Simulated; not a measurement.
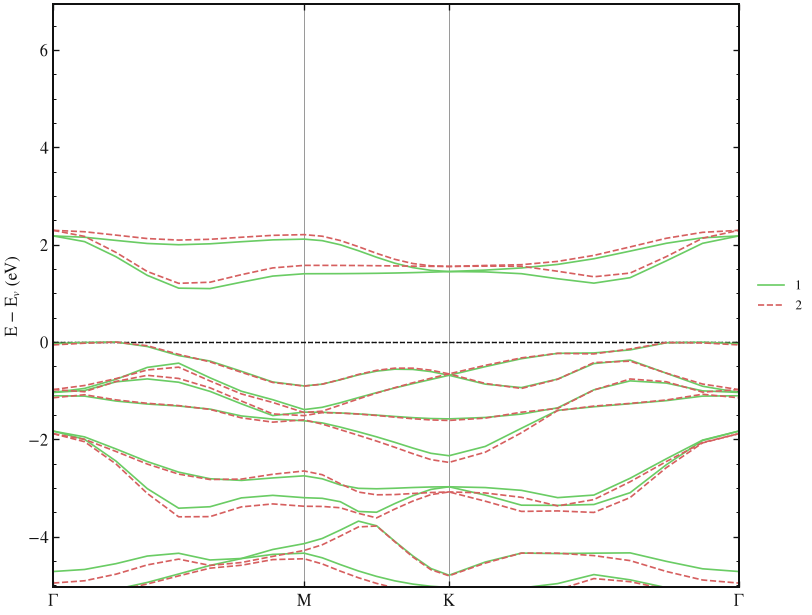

Band structures of NiO2 (slab), 3 atoms in the cell, in two conditions, on a common k axis. Each is counted from its own valence-band top. Method: DFT PBE+D3(BJ), scalar-relativistic, plane waves, PAW, no spin polarisation.

Q: Which set of bands belongs to which condition: +4 % biaxial strain or +2 % biaxial strain?

A: 1: +4 % biaxial strain; 2: +2 % biaxial strain. With +4 % biaxial strain the gap along the path is 1.10 eV, indirect; with +2 % biaxial strain the gap along the path is 1.21 eV, indirect.

Of two timed runs behind this (PBE+D3(BJ) relaxation), the shorter took 9.2 s of wall time and the longer 9.5 s, on 2 threads of Intel Xeon 6975P-C (Granite Rapids). Shared hosts; development build.
